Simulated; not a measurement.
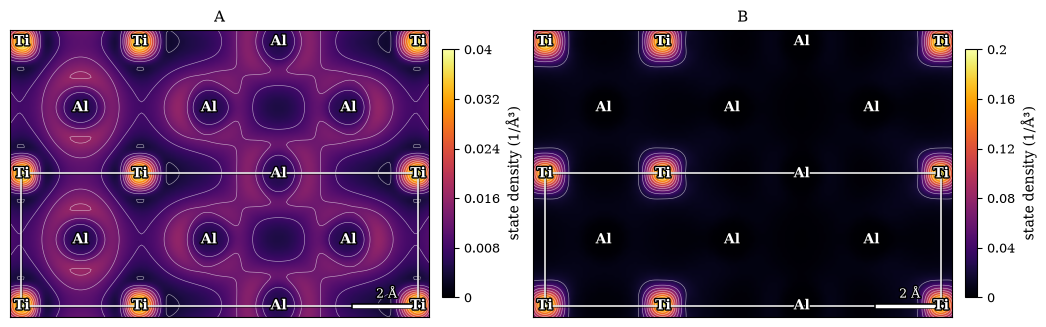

TiAl2: densities of the states in two energy windows, on the (100) plane of the conventional cell.

Space group Cmmm; not relaxed (largest force 0.9 eV/Å).

Theory: DFT PBE, scalar-relativistic, plane waves, PAW.

In a PAW calculation such maps are meaningful between the atoms, not at the nuclei.

> Match the panels to the energy ranges (zero at the Fermi level): −6.6 to −3.3 eV and −1.2 to 0.0 eV.

Panel A: −6.6 to −3.3 eV, the middle third of the occupied valence band, mainly Al 3p (50 %), Al 3s (30 %) and Ti 3d (15 %).
Panel B: −1.2 to 0.0 eV, the filled states just under the Fermi level, mainly Ti 3d (65 %) and Al 3p (30 %).
The characters are Löwdin shares on a minimal set of atomic orbitals. At the bottom of an sp band the diffuse p orbitals of such a set take a share of s-like charge between the atoms, so the p share there is overstated.

Cost of the run: 27 s on 2 threads of Arm Neoverse N1, with other jobs on the host, peak memory 0.6 GiB.
